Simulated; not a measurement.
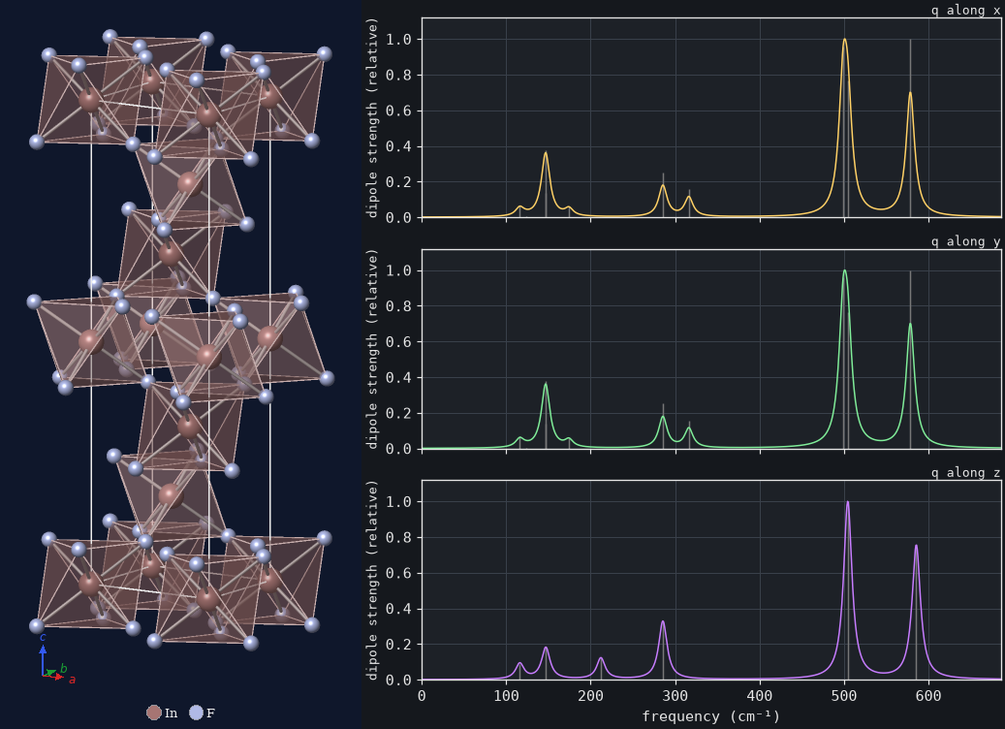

Figure. Polar optical modes, transverse and longitudinal, for each direction of approach to the zone centre for InF₃, space group R-3c (No. 167). Lines are broadened by Lorentzians of 12 cm⁻¹ full width; each panel is scaled to its strongest line. The conventional cell is drawn beside the plot.

Along x the polar lines lie at 116.1, 146.6, 146.9, 174.3, 285.5, 316.2, 498.9, 504.4, 578.5 cm⁻¹; along y the polar lines lie at 116.1, 146.6, 146.9, 174.3, 285.5, 316.2, 498.9, 504.4, 578.5 cm⁻¹; along z the polar lines lie at 116.1, 146.9, 212.1, 285.5, 504.4, 585.5 cm⁻¹ (lines above 2 % of the strongest).

Calculation: optical phonons of an insulator on the approach to the zone centre along x, y and z with the field of polar modes, imaginary frequencies are negative; plane waves with PAW datasets. Level: PBEsol, no spin polarisation.

- wave cutoff: 420 eV
- k mesh: 6×6×6
- occupations: fixed
- pressure: 0 GPa

Starting cell:
```xyz
8
Lattice="2.7036 1.5609 4.8253 -2.7036 1.5609 4.8253 0.0000 -3.1219 4.8253" Properties=species:S:1:pos:R:3 pbc="T T T"
In    0.0000    0.0000    0.0000
In    0.0000    0.0000    7.2380
F     0.6598    1.5609    8.4443
F    -1.6817   -0.2091    8.4443
F     1.0219   -1.3518    8.4443
F    -0.6598   -1.5609    6.0317
F     1.6817    0.2091    6.0317
F    -1.0219    1.3518    6.0317
```

Timing: the PBEsol phonon run behind this took 4.9 min (wall time) on 2 threads of Arm Neoverse V2, with a peak memory of 2.4 GiB. The command was `dft run input.yaml --threads 2 --pin off --max-ram 7168MiB --backend cpu --events-out ev --progress --plain --runs-dir out`. The host was shared, so the time is rough. The program was a development build.
